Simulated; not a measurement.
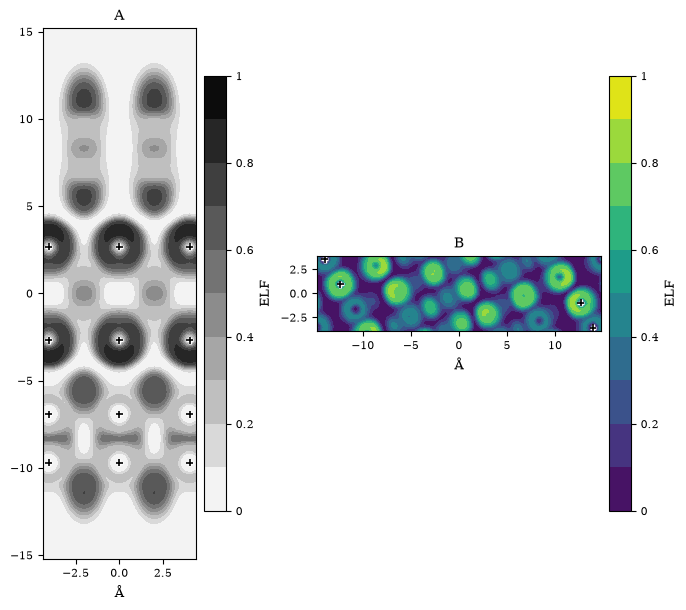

The ELF of 2 systems, each on a plane through atoms (crosses mark nuclei in the plane).

Theory: DFT PBE+D3(BJ), scalar-relativistic, plane waves, PAW.

System 1: InSe (slab), the (100) plane of the calculation cell, a cut from vacuum to vacuum. 

System 2: Bi2Se3, the (111) plane of the conventional cell. Space group R-3m.

```cif
data_structure
_symmetry_space_group_name_H-M 'P 1'
_symmetry_Int_Tables_number 1
_cell_length_a 4.1429
_cell_length_b 4.1429
_cell_length_c 28.4869
_cell_angle_alpha 90.000
_cell_angle_beta 90.000
_cell_angle_gamma 120.000
_cell_volume 423.44
loop_
_atom_site_label
_atom_site_type_symbol
_atom_site_fract_x
_atom_site_fract_y
_atom_site_fract_z
_atom_site_occupancy
Bi1 Bi 0.33333 0.66667 0.06747 1
Bi2 Bi 0.00000 0.00000 0.40081 1
Bi3 Bi 0.66667 0.33333 0.73414 1
Bi4 Bi 0.33333 0.66667 0.26586 1
Bi5 Bi 0.00000 0.00000 0.59919 1
Bi6 Bi 0.66667 0.33333 0.93253 1
Se1 Se 0.00000 0.00000 0.00000 1
Se2 Se 0.66667 0.33333 0.33333 1
Se3 Se 0.33333 0.66667 0.66667 1
Se4 Se 0.00000 0.00000 0.21062 1
Se5 Se 0.66667 0.33333 0.54396 1
Se6 Se 0.33333 0.66667 0.87729 1
Se7 Se 0.66667 0.33333 0.12271 1
Se8 Se 0.33333 0.66667 0.45604 1
Se9 Se 0.00000 0.00000 0.78938 1
```

**Match each panel to its system.**

Panel A is system 1, InSe: the plane holds In and Se. In–In (2.79 Å): the ELF reaches about 0.55 near the midpoint. Panel B is system 2, Bi2Se3: the plane holds Bi and Se. Bi–Se (2.86 Å): the ELF is about 0.45 at the midpoint and 0.35 at its lowest between the atoms.

Timing: of two timed runs behind this (PBE+D3(BJ) cell relaxation; inputs of 5 to 12 atoms), the shorter took 65 s of wall time and the longer 1.9 min, on 4 to 8 threads of Intel Xeon 6975P-C (Granite Rapids) or Intel Xeon Platinum 8488C (Sapphire Rapids). Launch command of the longer: `dft run input.yaml --threads 8 --pin off --max-ram 22528MiB --backend cpu --events-out ev --progress --plain --runs-dir out`. The hosts were shared with other jobs. The program was a development build.
